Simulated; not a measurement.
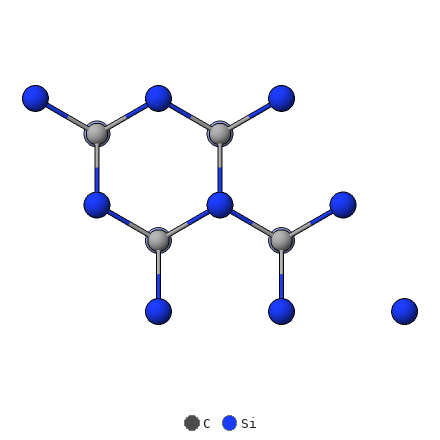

The system is F on a SiC(001) slab cut from the P6_3mc phase, its upper half relaxed before the scan (32 atoms of substrate and one adsorbate in a 2 × 2 cell); the picture shows it without the atoms that are moved over the map. F is moved over the surface cell; relaxed at each place: the height of the adsorbate's atoms; substrate rigid; the origin of the map has the adsorbate above Si29. Places are given modulo a cell vector. The map is drawn in real space over the plane of the surface. Grid: 6 × 6 points; 10 points were computed and 26 follow by symmetry. Places are given in fractions of the 1 × 1 surface cell. All energies are given in eV relative to the lowest grid point. Energies and slopes of some neighbouring points disagree (a jump in structure or state, or too coarse a mesh). At some places the adsorbate sinks to or below the level of the top layer. The magnetic moment jumps between some neighbouring points. All numbers below come from DFT PBE, scalar-relativistic, plane waves, PAW. Settings: cutoff 420 eV, k-mesh 6×6×1, gaussian smearing 0.05 eV, spin-polarised.

Range: position of F33 along the first surface vector from 0.000 to 0.833; position of F33 along the second surface vector from 0.000 to 0.833.

What will the energy surface look like?

Answer. The lowest grid point is at the top site over a surface Si atom, (0/6, 0/6) of the cell vectors. The highest grid point, a place at or below the level of the top layer, (4/6, 2/6) of the cell vectors, lies 6.89 eV above the lowest. At the lowest point the adsorbate has 1 Si at 1.62 Å as nearest neighbours, at the highest 3 Si at 1.94 Å. Its relaxed height above the top atom is 1.62 Å at the lowest and −1.77 Å at the highest point.

```csv
"second ↓, first →",0/6,1/6,2/6,3/6,4/6,5/6
5/6,0.34,1.25,2.67,2.67,1.25,0.34
4/6,1.45,2.67,3.46,2.67,1.45,1.01
3/6,2.50,2.67,2.67,2.50,2.08,2.08
2/6,1.45,1.25,1.45,2.08,6.89,2.08
1/6,0.34,0.34,1.01,2.08,2.08,1.01
0/6,0.00,0.34,1.45,2.50,1.45,0.34
```

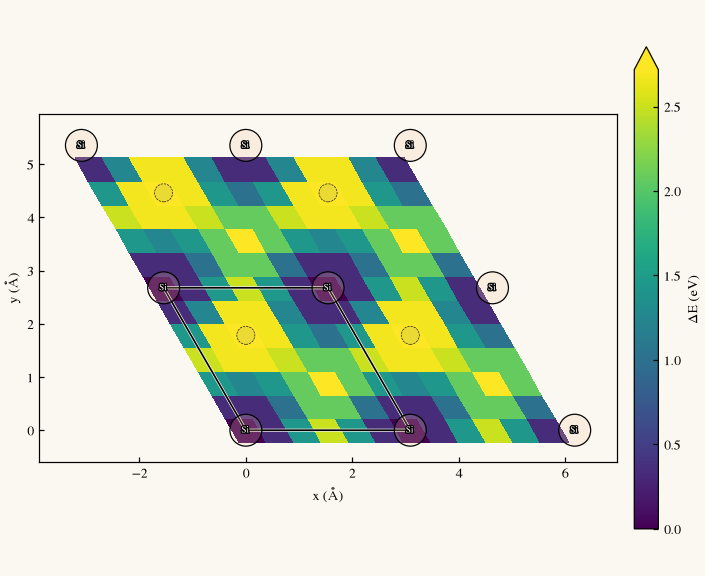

Drawn: one coloured cell a grid point, labelled circles for the atoms of the top layer and small ones for the second layer, the outline of one cell of the 2 × 2 shown, one colour for all values above the top of the scale.

Each point was launched as `dft run input.yaml --threads 4 --pin off --max-ram 12288MiB --backend cpu --events-out ev --progress --plain --runs-dir out`. Time for the 10 points that were run: 67 min on 4 threads of Arm Neoverse V2, with other jobs on the host.

PAW datasets: the set soft_1.
